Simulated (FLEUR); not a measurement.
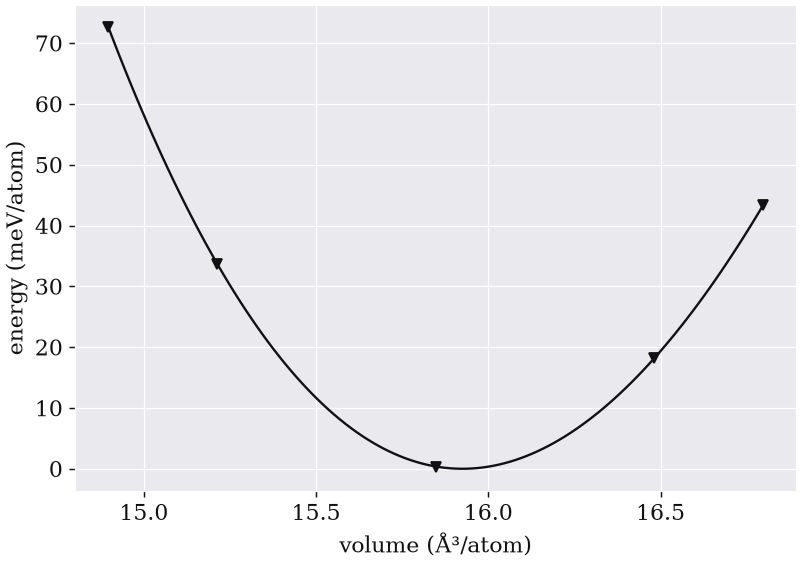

Plotted: energy against volume.

Calculation (FLEUR MaX-R8.1 (later development tree)): all-electron LAPW DFT, no spin polarisation; energies at scaled volumes of the given cell, shape and fractions fixed, counted from the fit's minimum, third-order Birch-Murnaghan fit. Level: r2SCAN.

For which of these solids was it computed?
A. W, Im-3m (No. 229)
B. ZnSe, F-43m (No. 216)
C. Rh, Fm-3m (No. 225)

A, W: energy from 0.30 meV/atom to 72.70 meV/atom, V0 15.93 Å³/atom, B0 316 GPa. The others give: ZnSe, energy from −0.01 meV/atom to 18.49 meV/atom, V0 22.75 Å³/atom, B0 65 GPa; Rh, energy from 0.11 meV/atom to 55.56 meV/atom, V0 13.72 Å³/atom, B0 283 GPa.
